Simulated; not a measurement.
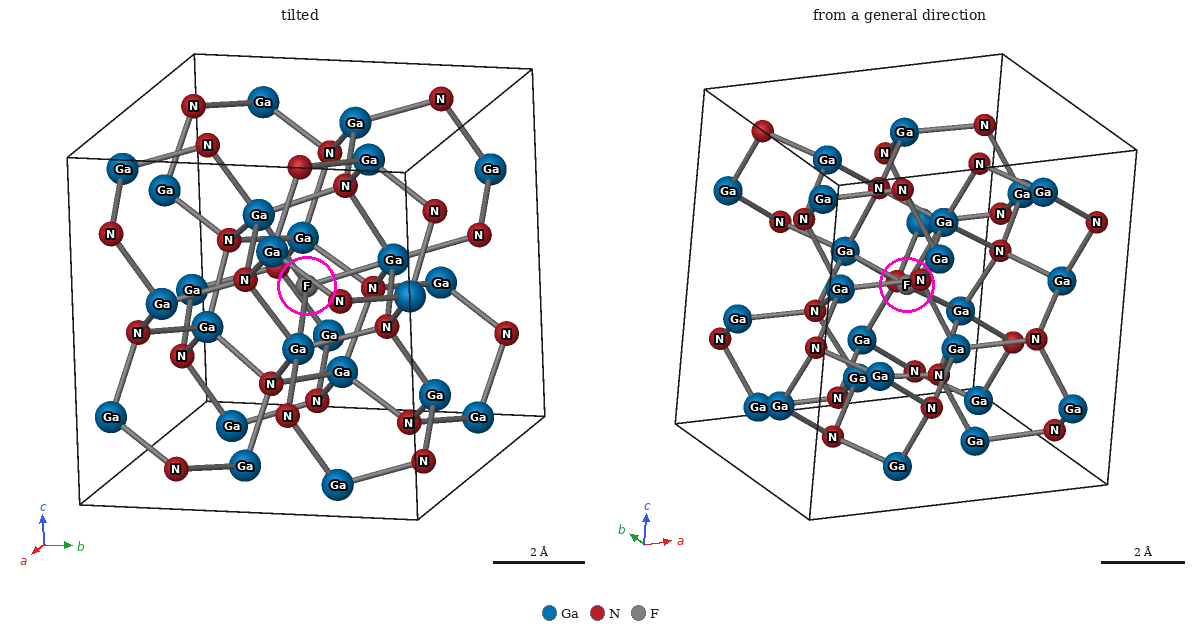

Ball-and-stick representation of a periodic structure, projected slightly off an axis and from a general direction. The frame is the supercell; atoms at its boundary are shown with their periodic copies. The host is GaN, in a cell of 48 sites, and the cell carries a charge of -1. A ring marks the defect's site.

What defect is present?

Answer. An interstitial fluorine atom. It is bonded to three Ga in a trigonal pyramidal arrangement at about 2.0 Å.

The atoms were relaxed in the host's cell with the program, DFT PBE, scalar-relativistic, plane waves, PAW.

The PBE relaxation behind this (49 atoms in its input) took 43 s on 4 threads (processor not recorded). The program was a development build.
